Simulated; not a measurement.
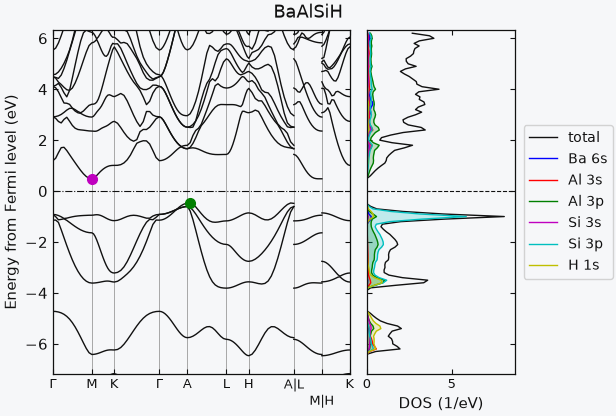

Band structure and density of states of BaAlSiH, space group P3m1 (No. 156), 4 atoms in the cell. DFT r2SCAN, scalar-relativistic, plane waves, PAW, no spin polarisation, 6×6×6 k mesh, 500 eV cutoff, Gaussian smearing of 0.02 eV. Energies are counted from the Fermi level. The partial curves are projected on Löwdin-orthogonalised atomic shells; they sum to less than the total at higher energies, where shells without a projector contribute.

The bands leave a gap. The gap along this path is 0.95 eV and indirect, from the valence-band top between A and L to the conduction-band bottom at M; the smallest direct gap is 1.43 eV, at M. The top valence band spans 0.8 eV and the lowest conduction band 2.8 eV. The direct gaps are 2.15 eV at A, 2.11 eV at Γ and 1.43 eV at M. By projected weight, the top eV of the valence band is Si 3p (75 %).

Time and hardware: the r2SCAN single point behind this (4 atoms in its input) took 82 s of wall time on one thread of Intel Xeon Platinum 8375C (Ice Lake), with a peak memory of 0.61 GiB. The host was shared, so the time is rough. The program was a development build.
